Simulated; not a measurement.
TaN: several calculations on one system

**1. A change**

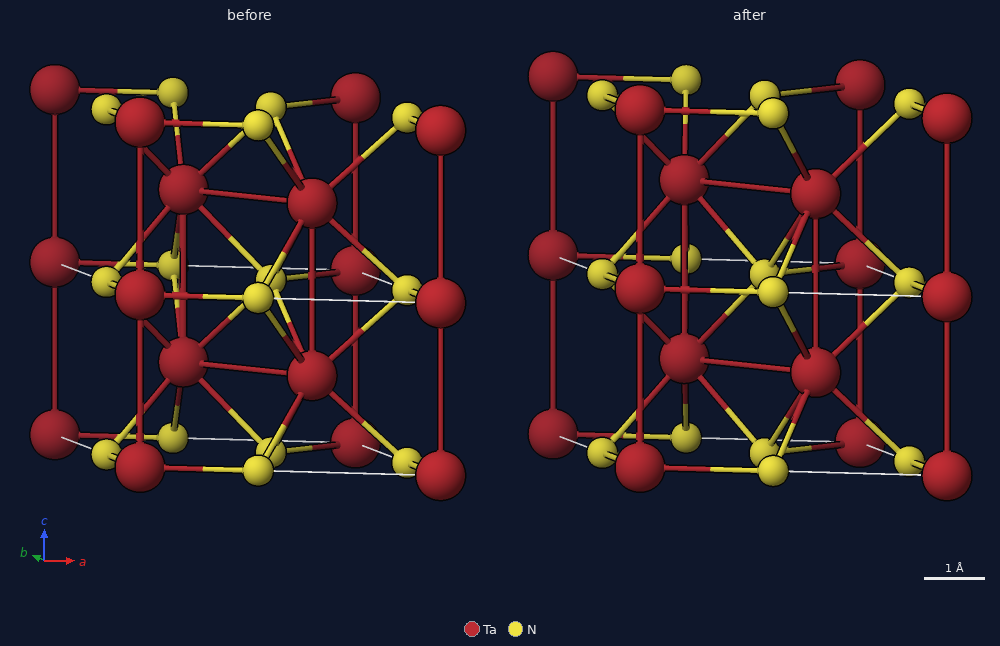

Left: a crystal of TaN (set up in P-62m) in its unrelaxed database cell. Right: the same structure after one change, at the same scale. The picture is a ball-and-stick view of the cell of the calculation, repeated 1 × 1 × 2 with one cell outlined, seen slightly off an axis.

Computed with DFT PBEsol, scalar-relativistic, plane waves, PAW. Settings: plane-wave cutoff 420 eV; k-point mesh 9 × 9 × 12; occupations gaussian; smearing width 0.1 eV; no spin polarisation.

> What was changed?

The cell is strained by +3.6 % along c and +2.1 % across it (volume +8.0 %) and the N atoms are displaced by 0.22 Å relative to the cell. No relaxation follows.

> What does the change do?

It costs 245 meV per atom. The pressure goes from −3.8 to −25.7 GPa. The principal stresses (compression positive) are −31.3 GPa along c and −22.9 GPa across it. The largest forces, 2.2 eV/Å, act on 3 N atoms of the calculation's cell. The forces point straight back along the displacements (cosine −1.00). Some distances before and after: N–Ta 2.041 → 2.301 Å, Ta–Ta 2.911 → 3.016 Å, Ta–Ta 3.000 → 3.063 Å, N–Ta 2.163 → 2.178 Å. The space group stays P-62m (No. 189).

**2. A change**

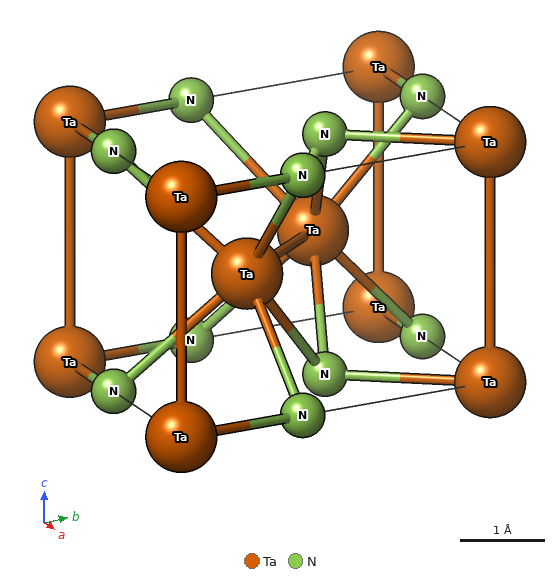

Reference structure: a symmetric starting cell of TaN. A ball-and-stick model of the cell of the calculation, seen slightly off an axis.

Computed with an electronic-structure code, DFT LDA, scalar-relativistic, plane waves, PAW. (plane-wave cutoff 420 eV; k-point mesh 9 × 9 × 12; occupations gaussian; smearing width 0.1 eV; no spin polarisation)

Now this is done to it. All lengths are scaled by −0.8 % (volume −2.3 %), the atoms keeping their fractional coordinates. No relaxation follows. The starting cell wasn't computed here and needn't be at equilibrium, so the pressure needn't be due to the change alone.

Question: Predict the response.

Answer: The pressure is −2.3 GPa (not all of it need come from the change, since the unchanged cell can be under pressure at this level too). The principal stresses (compression positive) are −3.5 GPa along c and −1.7 GPa across it. The largest forces, 0.049 eV/Å, act on 3 N atoms of the calculation's cell. Near-neighbour distances before and after: Ta–Ta 3.000 → 2.976 Å, Ta–Ta 2.911 → 2.888 Å, N–Ta 2.163 → 2.146 Å, N–Ta 2.041 → 2.025 Å. The space group stays P-62m (No. 189).

**3. Distortion**

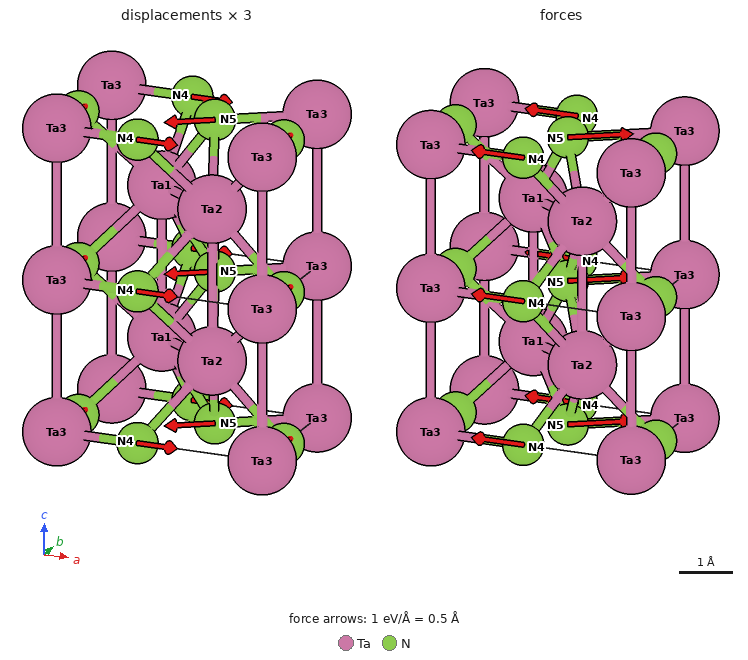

Left: a symmetric starting cell of TaN, with red arrows for the displacements applied to it (without the part that the change of the cell carries along). Right: the displaced structure with the computed forces. Besides, the cell is strained by −5.4 % along c and −2.4 % across it (volume −9.9 %). A ball-and-stick model of the cell of the calculation, repeated 1 × 1 × 2 with one cell outlined, seen slightly off an axis.

Method: DFT r2SCAN, scalar-relativistic, plane waves, PAW. (plane-wave cutoff 500 eV; k-point mesh 9 × 9 × 12; occupations gaussian; smearing width 0.1 eV; no spin polarisation)

**Where do the forces point?**

The N atoms are displaced by 0.35 Å relative to the cell. No relaxation follows. The starting cell wasn't computed here and needn't be at equilibrium, so the pressure needn't be due to the change alone. Near-neighbour distances before and after: N–Ta 2.041 → 2.337 Å, Ta–Ta 2.911 → 2.754 Å, N–Ta 2.163 → 2.019 Å, Ta–Ta 3.000 → 2.928 Å. The space group stays P-62m (No. 189). The pressure is 48.5 GPa (not all of it need come from the change, since the unchanged cell can be under pressure at this level too). The principal stresses (compression positive) are 71.8 GPa along c and 36.8 GPa across it. The largest forces, 2.7 eV/Å, act on 3 N atoms of the calculation's cell. The forces point straight back along the displacements (cosine −1.00).

**4. Distortion**

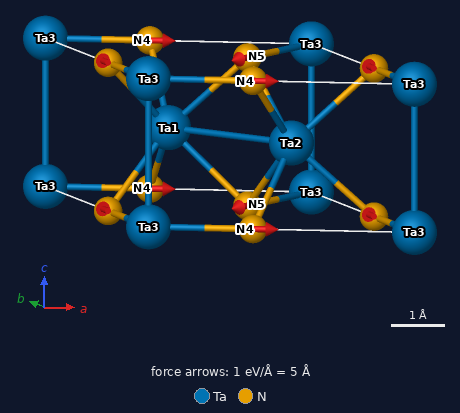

A changed version of a symmetric starting cell of TaN, with the computed forces as red arrows. Besides, all lengths are scaled by −1.0 % (volume −3.1 %). A ball-and-stick model of the cell of the calculation, seen slightly off an axis.

Computed with an electronic-structure code, DFT r2SCAN, scalar-relativistic, plane waves, PAW. Settings: plane-wave cutoff 500 eV; k-point mesh 9 × 9 × 12; occupations gaussian; smearing width 0.1 eV; no spin polarisation.

### Describe the distortion and the response.

The atoms keep their fractional coordinates. No relaxation follows. The starting cell wasn't computed here and needn't be at equilibrium, so the pressure needn't be due to the change alone. The pressure is 11.5 GPa (not all of it need come from the change, since the unchanged cell can be under pressure at this level too). The principal stresses (compression positive) are 11.7 GPa along c and 11.4 GPa across it. The largest forces, 0.1 eV/Å, act on 3 N atoms of the calculation's cell. Some distances before and after: Ta–Ta 3.000 → 2.969 Å, Ta–Ta 2.911 → 2.881 Å, N–Ta 2.163 → 2.141 Å, N–Ta 2.041 → 2.020 Å. The space group stays P-62m (No. 189).

Wall times with 6 atoms in the input: PBEsol single point (2 runs), 18 to 19 s each; LDA single point, 18 s; r2SCAN single point (2 runs), 32 to 39 s each. They ran on one thread (processor not recorded). This isn't a like-for-like benchmark. The program was a development build.
